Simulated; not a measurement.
## Run report: Ta₃C₃F, geometry relaxation (part 1 of 3)

The run: geometry relaxation of Ta₃C₃F (slab, 7 atoms in the cell). Method and program: DFT PBEsol, scalar-relativistic, plane waves, PAW, no spin polarisation.

The structure derives from an entry of the Crystallography Open Database. The input holds or restrains some coordinates. Forces given for the steps count only the free coordinates. It belongs to a series of runs on one base structure; here: F put at a bridge Ta-Ta site. Figures and captions count atoms from 1; the log counts them from 0 in places.

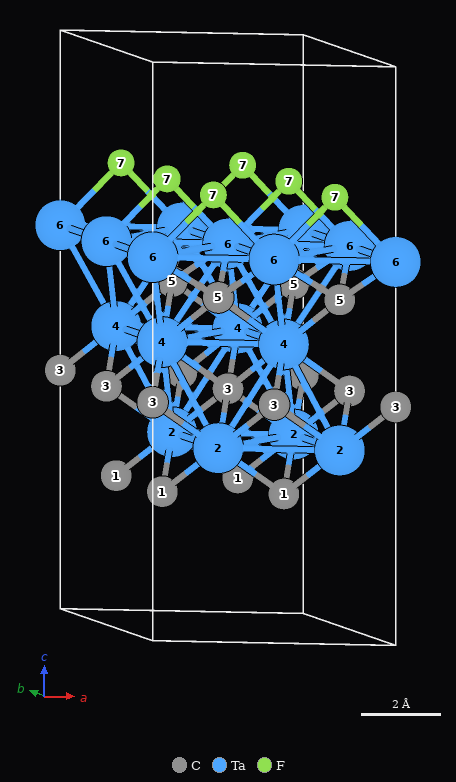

Fig. 1: The starting structure (ball-and-stick view of the 2 × 2 repeat of the cell, with the vacuum cut short, seen slightly off an axis; atoms are numbered from 1 in the order of the input). An atom can appear more than once, as a periodic image.

### Input
```yaml
crystal:
  lattice:
    - [3.1393032032, 0.0, 0.0]
    - [-1.5696516016, 2.7187163241, 0.0]
    - [0.0, 0.0, 25.4080758298]
  atoms:
    - { symbol: C, position: [0.3333333333, 0.6666666667, 0.3345393039] }
    - { symbol: Ta, position: [0.6666666667, 0.3333333333, 0.3849805562] }
    - { symbol: C, position: [0.0, 0.0, 0.4354218086] }
    - { symbol: Ta, position: [0.3333333333, 0.6666666667, 0.4866194037] }
    - { symbol: C, position: [0.6666666667, 0.3333333333, 0.5381617791] }
    - { symbol: Ta, position: [0.0, 0.0, 0.5829792586] }
    - { symbol: F, position: [0.5, 1.0, 0.6475256655] }
basis:
  ecutwfc: 420
kpoints:
  mp_grid: { grid: [9, 9, 1] }
hamiltonian:
  xc: pbesol
scf:
  occupations: { method: gaussian, width: 0.1 }
output:
  forces: true
  eigenvalues: true
  write_density: true
  write_potential: true
  elf: true
  volumetric_format: npy
relax:
  adjacent_minimum: "off"
  f_tol: 0.03
  max_steps: 70
  constraints: [{ sites: [0, 1, 2] }]
efield:
  axis: 3
  dipole_correction: true
  ramp_width: 0.04
```

Hardware: 2 threads of Arm Neoverse V1, 24 GiB of memory available, shared host.

Run as:
```bash
dft run input.yaml --threads 2 --pin off --max-ram 5120MiB --backend cpu --events-out ev --progress --plain --runs-dir out
```

### Output
```
Engine: dft, aarch64-unknown-linux-gnu
Pseudopotentials: kind: paw
Pseudopotential: C, paw, valence charge 4, recommended cutoff 420 eV (normal), C.paw
Pseudopotential: Ta, paw, valence charge 13, recommended cutoff 420 eV (normal), Ta.paw
Pseudopotential: F, paw, valence charge 7, recommended cutoff 420 eV (normal), F.paw
Functional definition: PBEsol
  exchange = pbesol_x
  correlation = pbesol_c
Crystal: 7 atoms, lattice volume = 216.855 Å³
Basis set: ecut = 420 eV, 4189 PW (Γ), exchange–correlation on 48×48×360 points (8 copies of the dense FFT grid, shifted against one another)
Bands: 36, of which v1, the nominal top of the filled ones, is band 29 counted from 1 (28 counted from 0)
Symmetry: 2 space group operations
Space group: Cm (ITA 8), of the structure as read, at distance tolerance 6.0e-5 Å
k-points: 25 of 81 (time reversal used)
Non-local potential: C, projectors of the file, l = 0: 2, l = 1: 2, l = 2: 1
Non-local potential: Ta, projectors of the file, l = 0: 3, l = 1: 2, l = 2: 2, l = 3: 1
Non-local potential: F, projectors of the file, l = 0: 2, l = 1: 2, l = 2: 1
PAW form: soft (Blöchl's): semilocal exchange-correlation on the pseudo side does not see the compensation charge
PAW frozen core: C, regenerated for the run's functional, and the local potential with it (the file was generated under x = pbe(κ = 0.804, μ = 0.2195149727645171), c = pbe(β = 0.06672455060314922))
PAW frozen core: Ta, regenerated for the run's functional, and the local potential with it (the file was generated under x = pbe(κ = 0.804, μ = 0.2195149727645171), c = pbe(β = 0.06672455060314922))
PAW frozen core: F, regenerated for the run's functional, and the local potential with it (the file was generated under x = pbe(κ = 0.804, μ = 0.2195149727645171), c = pbe(β = 0.06672455060314922))
PAW one-centre angular grid: C, 110 points (default); XC on 64 Gauss nodes
PAW one-centre angular grid: Ta, 590 points (default); XC on 64 Gauss nodes
PAW one-centre angular grid: F, 110 points (default); XC on 64 Gauss nodes
Initial density: superposition of atomic densities (neutral atoms: chi_scale 0, normalization atom), corrected by the library's trained network
Initial wavefunctions: pseudopotential atomic-orbital guess
Functional: x = pbesol(κ = 0.804, μ = 0.12345679012345678), c = pbesol(β = 0.046)
SCF iter   1: F=—  HF=-30960.223773 eV  |F-HF|=—  |Δ(HF+E_count)|=         —  Δρ=9.18e-3  dr2=1.40e0  ethr=1.77e-3  p=0.006 e·Å  D=5.08e-3 V/Å  ΔV_dip=-0.13 eV  dr2_dipole=5.04e-1  V_vac-E_F(+/−)=6.41/6.54 eV  ⟨swp⟩=8.0  Hψ=4820  notcnv=0
efield: sawtooth ramp at fractional position 0.9710 (placed from the atoms, in the widest stretch of the axis that holds none; the zero of the levels goes with the place), width 0.0400; the density the first Hamiltonian is built on has a dipole p = 0.006 e·Å; the dipole correction subtracts the counter field D = 5.08e-3 V/Å, which shifts the + side's vacuum level by -0.13 eV against the − side's; the planar-averaged density in the ramp window peaks in size at 1.6e-5 e/Å³
preconditioner: auto → LDOS  [metal: Δε(μ)=0.018 eV  Ē_g=7.600 eV  σ=0.100 eV  W_gap=0.10  n_scr=16 (ndim 8)  ℏωp=14.3 eV  f_vac=0.591  D(μ)=4.26/eV (n_scr^D=14)  β→1.0]
SCF iter   2: F=—  HF=-30960.170941 eV  |F-HF|=—  |Δ(HF+E_count)|=   5.28e-2  Δρ=5.46e-3  dr2=1.13e-1  ethr=1.77e-3  p=0.033 e·Å  D=2.72e-2 V/Å  ΔV_dip=-0.69 eV  dr2_dipole=2.60e-2  V_vac-E_F(+/−)=6.08/6.77 eV  ⟨swp⟩=2.0  Hψ=1435  notcnv=0  defer=44
SCF iter   3: F=—  HF=-30960.161611 eV  |F-HF|=—  |Δ(HF+E_count)|=   9.33e-3  Δρ=1.16e-3  dr2=5.14e-3  ethr=1.95e-4  p=0.037 e·Å  D=3.06e-2 V/Å  ΔV_dip=-0.78 eV  dr2_dipole=5.40e-4  V_vac-E_F(+/−)=5.99/6.76 eV  ⟨swp⟩=2.1  Hψ=1329  notcnv=0  defer=46
SCF iter   4: F=—  HF=-30960.161326 eV  |F-HF|=—  |Δ(HF+E_count)|=   2.85e-4  Δρ=4.73e-4  dr2=7.70e-4  ethr=8.86e-6  p=0.035 e·Å  D=2.95e-2 V/Å  ΔV_dip=-0.75 eV  dr2_dipole=3.44e-5  V_vac-E_F(+/−)=6.02/6.77 eV  ⟨swp⟩=2.4  Hψ=1337  notcnv=0  defer=45
SCF iter   5: F=—  HF=-30960.161342 eV  |F-HF|=—  |Δ(HF+E_count)|=   1.65e-5  Δρ=1.97e-4  dr2=1.41e-4  ethr=1.33e-6  p=0.036 e·Å  D=3.00e-2 V/Å  ΔV_dip=-0.76 eV  dr2_dipole=1.75e-5  V_vac-E_F(+/−)=6.02/6.78 eV  ⟨swp⟩=2.2  Hψ=1233  notcnv=0  defer=45
SCF iter   6: F=—  HF=-30960.161347 eV  |F-HF|=—  |Δ(HF+E_count)|=   4.65e-6  Δρ=6.65e-5  dr2=3.30e-5  ethr=2.44e-7  p=0.036 e·Å  D=2.99e-2 V/Å  ΔV_dip=-0.76 eV  dr2_dipole=1.97e-6  V_vac-E_F(+/−)=6.02/6.78 eV  ⟨swp⟩=2.0  Hψ=1265  notcnv=0  defer=45
SCF iter   7: F=-30960.161346 eV  HF=-30960.161348 eV  |F-HF|=1.40e-6  |Δ(HF+E_count)|=   7.93e-7  Δρ=1.84e-5  dr2=2.09e-6  ethr=3.88e-8  p=0.036 e·Å  D=3.00e-2 V/Å  ΔV_dip=-0.76 eV  dr2_dipole=6.21e-8  V_vac-E_F(+/−)=6.02/6.78 eV  ⟨swp⟩=22.0  Hψ=10241  notcnv=0
SCF 1 converged in 7 iterations: F = -30960.161346 eV  dr2 = 2.09e-6
  Residual-converged pass: ⟨swp⟩=1.0  Hψ=1000  notcnv=0  max |occ|·‖R‖ = 7.1e-9 eV (tolerance 1.0e-8 eV)  dr2=2.09e-6  dr2_onsite=1.29e-8  max |Δocc| = 3.1e-10
  greatest PAW one-centre occupation: 1.000 electrons in one spin orbital (limit 2), on the Ta atom at site 3 (counted from 0), in its partial waves of l = 0
relax step   1: F+E_penalty+E_count = -30960.16134627 eV  Δ(F+E_penalty+E_count) = +0.000e0 eV  max|allowed force component| = 1.482e0 eV/Å  Δτ_max = 0.0000 Å  (7 SCF iters, dr2 threshold 2.25e-5 eV, accepted)
Initial density: handed on by an earlier stage of this run
Initial wavefunctions: those handed on with the density
iter 1 solved again at ethr=9.74e-4 eV; its pass at ethr=3.10e-3 eV (dr2=5.65e-1 eV) is discarded
SCF iter   1: F=—  HF=-30960.332900 eV  |F-HF|=—  |Δ(HF+E_count)|=         —  Δρ=7.60e-3  dr2=5.24e-1  ethr=9.74e-4  p=0.036 e·Å  D=3.00e-2 V/Å  ΔV_dip=-0.76 eV  dr2_dipole=2.56e-1  V_vac-E_F(+/−)=5.99/6.75 eV  ⟨swp⟩=1.7  Hψ=3340  notcnv=0  defer=43
efield: sawtooth ramp at fractional position 0.9710 (handed on by an earlier solve), width 0.0400; the density the first Hamiltonian is built on has a dipole p = 0.036 e·Å; the dipole correction subtracts the counter field D = 3.00e-2 V/Å, which shifts the + side's vacuum level by -0.76 eV against the − side's; the planar-averaged density in the ramp window peaks in size at 4.4e-6 e/Å³
preconditioner: auto → LDOS  [metal: Δε(μ)=0.041 eV  Ē_g=7.870 eV  σ=0.100 eV  W_gap=0.22  n_scr=16 (ndim 8)  ℏωp=14.3 eV  f_vac=0.597  D(μ)=5.02/eV (n_scr^D=16)  β→1.0]
SCF iter   2: F=—  HF=-30960.274430 eV  |F-HF|=—  |Δ(HF+E_count)|=   5.85e-2  Δρ=5.22e-3  dr2=4.44e-2  ethr=9.03e-4  p=0.118 e·Å  D=9.86e-2 V/Å  ΔV_dip=-2.51 eV  dr2_dipole=1.50e-3  V_vac-E_F(+/−)=4.30/6.80 eV  ⟨swp⟩=3.4  Hψ=1660  notcnv=0  defer=43
SCF iter   3: F=—  HF=-30960.267240 eV  |F-HF|=—  |Δ(HF+E_count)|=   7.19e-3  Δρ=2.81e-3  dr2=9.61e-3  ethr=7.66e-5  p=0.097 e·Å  D=8.12e-2 V/Å  ΔV_dip=-2.06 eV  dr2_dipole=6.13e-6  V_vac-E_F(+/−)=4.74/6.80 eV  ⟨swp⟩=3.0  Hψ=1720  notcnv=0  defer=45
SCF iter   4: F=—  HF=-30960.264395 eV  |F-HF|=—  |Δ(HF+E_count)|=   2.85e-3  Δρ=3.61e-4  dr2=3.56e-4  ethr=1.66e-5  p=0.104 e·Å  D=8.71e-2 V/Å  ΔV_dip=-2.21 eV  dr2_dipole=1.85e-5  V_vac-E_F(+/−)=4.59/6.80 eV  ⟨swp⟩=2.9  Hψ=1305  notcnv=0  defer=45
SCF iter   5: F=—  HF=-30960.264477 eV  |F-HF|=—  |Δ(HF+E_count)|=   8.20e-5  Δρ=1.10e-4  dr2=6.69e-5  ethr=1.72e-7  p=0.104 e·Å  D=8.69e-2 V/Å  ΔV_dip=-2.21 eV  dr2_dipole=1.35e-6  V_vac-E_F(+/−)=4.59/6.80 eV  ⟨swp⟩=25.0  Hψ=11728  notcnv=0
SCF iter   6: F=-30960.264487 eV  HF=-30960.264489 eV  |F-HF|=2.04e-6  |Δ(HF+E_count)|=   1.15e-5  Δρ=3.78e-5  dr2=3.63e-6  ethr=1.15e-7  p=0.104 e·Å  D=8.72e-2 V/Å  ΔV_dip=-2.22 eV  dr2_dipole=9.27e-8  V_vac-E_F(+/−)=4.58/6.80 eV  ⟨swp⟩=18.3  Hψ=10973  notcnv=0
SCF 2 converged in 6 iterations: F = -30960.264487 eV  dr2 = 3.63e-6
  greatest PAW one-centre occupation: 1.000 electrons in one spin orbital (limit 2), on the Ta atom at site 1 (counted from 0), in its partial waves of l = 0
relax step   2: F+E_penalty+E_count = -30960.26448657 eV  Δ(F+E_penalty+E_count) = -1.031e-1 eV  max|allowed force component| = 7.491e-1 eV/Å  Δτ_max = 0.1939 Å  (6 SCF iters, dr2 threshold 1.00e-4 eV, accepted)
SCF iter   1: F=—  HF=-30960.306274 eV  |F-HF|=—  |Δ(HF+E_count)|=         —  Δρ=3.30e-3  dr2=1.96e-2  ethr=2.07e-3  p=0.104 e·Å  D=8.72e-2 V/Å  ΔV_dip=-2.22 eV  dr2_dipole=1.78e-3  V_vac-E_F(+/−)=4.59/6.80 eV  ⟨swp⟩=3.5  Hψ=1907  notcnv=0  defer=44
efield: sawtooth ramp at fractional position 0.9710 (handed on by an earlier solve), width 0.0400; the density the first Hamiltonian is built on has a dipole p = 0.104 e·Å; the dipole correction subtracts the counter field D = 8.72e-2 V/Å, which shifts the + side's vacuum level by -2.22 eV against the − side's; the planar-averaged density in the ramp window peaks in size at 3.3e-6 e/Å³
preconditioner: auto → LDOS  [metal: Δε(μ)=0.025 eV  Ē_g=7.906 eV  σ=0.100 eV  W_gap=0.14  n_scr=16 (ndim 8)  ℏωp=14.3 eV  f_vac=0.597  D(μ)=5.63/eV (n_scr^D=16)  β→1.0]
SCF iter   2: F=—  HF=-30960.299190 eV  |F-HF|=—  |Δ(HF+E_count)|=   7.08e-3  Δρ=1.51e-3  dr2=3.46e-3  ethr=3.38e-5  p=0.089 e·Å  D=7.44e-2 V/Å  ΔV_dip=-1.89 eV  dr2_dipole=3.07e-5  V_vac-E_F(+/−)=4.90/6.79 eV  ⟨swp⟩=3.0  Hψ=1671  notcnv=0  defer=44
SCF iter   3: F=—  HF=-30960.298655 eV  |F-HF|=—  |Δ(HF+E_count)|=   5.35e-4  Δρ=4.89e-4  dr2=4.50e-4  ethr=5.97e-6  p=0.092 e·Å  D=7.65e-2 V/Å  ΔV_dip=-1.94 eV  dr2_dipole=6.93e-7  V_vac-E_F(+/−)=4.84/6.79 eV  ⟨swp⟩=2.8  Hψ=1294  notcnv=0  defer=44
SCF iter   4: F=—  HF=-30960.298596 eV  |F-HF|=—  |Δ(HF+E_count)|=   5.96e-5  Δρ=1.36e-4  dr2=1.07e-4  ethr=7.76e-7  p=0.090 e·Å  D=7.50e-2 V/Å  ΔV_dip=-1.91 eV  dr2_dipole=5.17e-6  V_vac-E_F(+/−)=4.88/6.79 eV  ⟨swp⟩=2.6  Hψ=1319  notcnv=0  defer=44
SCF iter   5: F=-30960.298580 eV  HF=-30960.298595 eV  |F-HF|=1.49e-5  |Δ(HF+E_count)|=   5.67e-7  Δρ=5.05e-5  dr2=1.75e-5  ethr=6.05e-8  p=0.089 e·Å  D=7.47e-2 V/Å  ΔV_dip=-1.90 eV  dr2_dipole=1.85e-6  V_vac-E_F(+/−)=4.89/6.79 eV  ⟨swp⟩=22.4  Hψ=10997  notcnv=0
SCF 3 converged in 5 iterations: F = -30960.298580 eV  dr2 = 1.75e-5
relax step   3: F+E_penalty+E_count = -30960.29858030 eV  Δ(F+E_penalty+E_count) = -3.409e-2 eV  max|allowed force component| = 1.613e-1 eV/Å  Δτ_max = 0.0892 Å  (5 SCF iters, dr2 threshold 3.51e-5 eV, accepted)
SCF iter   1: F=—  HF=-30960.345357 eV  |F-HF|=—  |Δ(HF+E_count)|=         —  Δρ=6.54e-3  dr2=1.49e-1  ethr=1.55e-3  p=0.089 e·Å  D=7.47e-2 V/Å  ΔV_dip=-1.90 eV  dr2_dipole=3.77e-2  V_vac-E_F(+/−)=4.87/6.77 eV  ⟨swp⟩=4.3  Hψ=2345  notcnv=0  defer=43
efield: sawtooth ramp at fractional position 0.9710 (handed on by an earlier solve), width 0.0400; the density the first Hamiltonian is built on has a dipole p = 0.089 e·Å; the dipole correction subtracts the counter field D = 7.47e-2 V/Å, which shifts the + side's vacuum level by -1.90 eV against the − side's; the planar-averaged density in the ramp window peaks in size at 3.2e-6 e/Å³
preconditioner: auto → LDOS  [metal: Δε(μ)=0.015 eV  Ē_g=7.889 eV  σ=0.100 eV  W_gap=0.08  n_scr=16 (ndim 8)  ℏωp=14.3 eV  f_vac=0.597  D(μ)=4.94/eV (n_scr^D=16)  β→1.0]
SCF iter   2: F=—  HF=-30960.331524 eV  |F-HF|=—  |Δ(HF+E_count)|=   1.38e-2  Δρ=1.79e-3  dr2=4.67e-3  ethr=2.57e-4  p=0.092 e·Å  D=7.70e-2 V/Å  ΔV_dip=-1.96 eV  dr2_dipole=2.28e-4  V_vac-E_F(+/−)=4.82/6.78 eV  ⟨swp⟩=2.0  Hψ=1411  notcnv=0  defer=44
SCF iter   3: F=—  HF=-30960.330920 eV  |F-HF|=—  |Δ(HF+E_count)|=   6.04e-4  Δρ=9.37e-4  dr2=1.29e-3  ethr=8.06e-6  p=0.094 e·Å  D=7.84e-2 V/Å  ΔV_dip=-1.99 eV  dr2_dipole=7.77e-5  V_vac-E_F(+/−)=4.78/6.78 eV  ⟨swp⟩=3.0  Hψ=1468  notcnv=0  defer=44
SCF iter   4: F=—  HF=-30960.330491 eV  |F-HF|=—  |Δ(HF+E_count)|=   4.29e-4  Δρ=1.52e-4  dr2=1.01e-4  ethr=2.22e-6  p=0.093 e·Å  D=7.75e-2 V/Å  ΔV_dip=-1.97 eV  dr2_dipole=2.43e-5  V_vac-E_F(+/−)=4.81/6.78 eV  ⟨swp⟩=2.3  Hψ=1280  notcnv=0  defer=44
SCF iter   5: F=—  HF=-30960.330491 eV  |F-HF|=—  |Δ(HF+E_count)|=   3.60e-7  Δρ=4.83e-5  dr2=9.83e-6  ethr=1.75e-7  p=0.093 e·Å  D=7.77e-2 V/Å  ΔV_dip=-1.97 eV  dr2_dipole=6.96e-7  V_vac-E_F(+/−)=4.80/6.77 eV  ⟨swp⟩=2.7  Hψ=1314  notcnv=0  defer=44
SCF iter   6: F=-30960.330491 eV  HF=-30960.330491 eV  |F-HF|=1.39e-7  |Δ(HF+E_count)|=   1.84e-8  Δρ=1.33e-5  dr2=6.62e-7  ethr=2.81e-9  p=0.093 e·Å  D=7.76e-2 V/Å  ΔV_dip=-1.97 eV  dr2_dipole=1.79e-9  V_vac-E_F(+/−)=4.80/6.77 eV  ⟨swp⟩=23.1  Hψ=9884  notcnv=0
SCF 4 converged in 6 iterations: F = -30960.330491 eV  dr2 = 6.62e-7
relax step   4: F+E_penalty+E_count = -30960.33049135 eV  Δ(F+E_penalty+E_count) = -3.191e-2 eV  max|allowed force component| = 2.423e-1 eV/Å  Δτ_max = 0.2000 Å  (6 SCF iters, dr2 threshold 1.63e-6 eV, accepted)
```

Cost: the PBEsol relaxation behind this (7 atoms in its input) took 1.8 min on 2 threads of Arm Neoverse V1. The machine was shared, and the program was a development build.
